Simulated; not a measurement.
## Molecular dynamics of K2SnCl6

The run: molecular dynamics of K2SnCl6 (Fm-3m, 9 atoms in the cell). Method and program: DFT, LDA, plane waves, PAW, Ueff = 30 eV on K f.

The structure derives from an entry of the Crystallography Open Database.

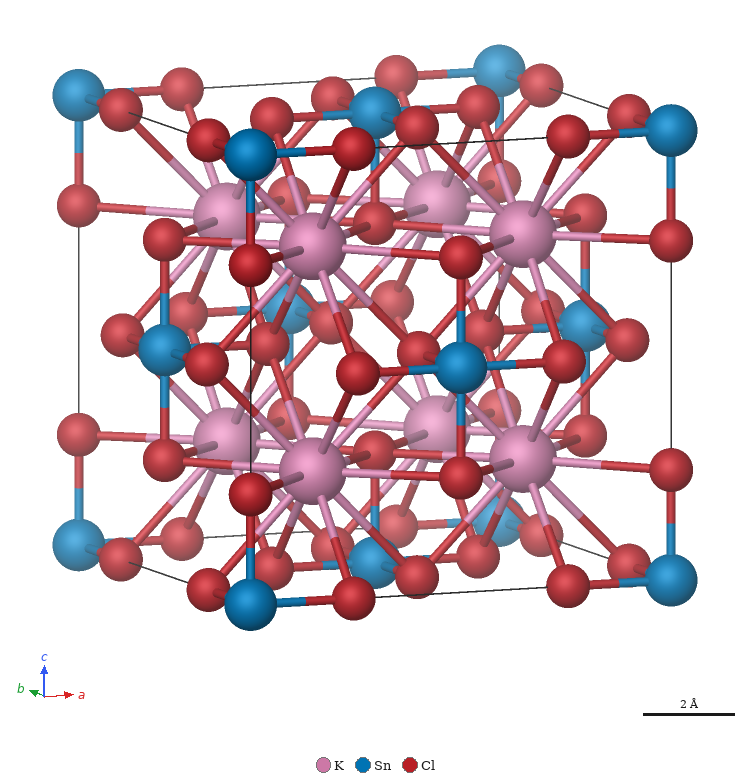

*The input geometry (ball-and-stick view of the cell 4 times as large as that of the calculation, set on its symmetry axes, seen slightly off an axis).*

**Outcome**

| quantity | value |
| --- | --- |
| outcome | refused by the program |
| space group of the start (tolerance 0.01 Å) | Fm-3m (225) |
| hardware | 2 threads of Arm Neoverse V1, 24 GiB of memory available, shared host |

**Diagnosis**

The input was spoiled on purpose: a U on a shell that isn't there (`hamiltonian.hubbard`). The program refused the input: “inconsistent input (hamiltonian.hubbard.sites[].l, hamiltonian.hubbard.sites[].shell): the file of K doesn't list 4f, and it can't be added: PBE doesn't bind the shell 4f of the free atom, whose level lies at +0.87 eV …”

**The input**
```yaml
crystal:
  lattice:
    - [0.0, 5.015198, 5.015198]
    - [5.015198, 0.0, 5.015198]
    - [5.015198, 5.015198, 0.0]
  atoms:
    - { symbol: K, position: [0.25, 0.25, 0.25] }
    - { symbol: K, position: [0.75, 0.75, 0.75] }
    - { symbol: Sn, position: [0.0, 0.0, 0.0] }
    - { symbol: Cl, position: [0.755, 0.245, 0.245] }
    - { symbol: Cl, position: [0.245, 0.755, 0.245] }
    - { symbol: Cl, position: [0.245, 0.755, 0.755] }
    - { symbol: Cl, position: [0.755, 0.245, 0.755] }
    - { symbol: Cl, position: [0.245, 0.245, 0.755] }
    - { symbol: Cl, position: [0.755, 0.755, 0.245] }
kpoints:
  mp_grid: { grid: [3, 3, 3] }
magnetization:
  spin_polarized: false
scf:
  occupations: { method: fermi_dirac, width: 0.1 }
  max_iter: 50
hamiltonian:
  pseudopotentials: { kind: paw }
  xc: lda
  hubbard: { sites: [{ species: K, l: f, u_eff: 30.0 }] }
basis:
  ecutwfc: 420
md:
  timestep: 1.0
  n_steps: 8
  ensemble: nvt_nose_hoover
  temperature: 100.0
  initial_velocities: maxwell_boltzmann
  seed: 708886
```

Launch command:
```bash
dft run input.yaml --threads 2 --pin off --max-ram 2560MiB --backend cpu --events-out ev --progress --plain --runs-dir out
```

**Log**
```
Error: inconsistent input (hamiltonian.hubbard.sites[].l, hamiltonian.hubbard.sites[].shell): the file of K doesn't list 4f, and it can't be added: PBE doesn't bind the shell 4f of the free atom, whose level lies at +0.87 eV. Type an atom or ion with it (hamiltonian.pseudopotentials.projection_atoms), take another file or name another shell
```

Cost: the run behind this (9 atoms in its input) lasted 0.15 s of wall time on 2 threads of Arm Neoverse V1. The machine was shared, and the program was a development build.
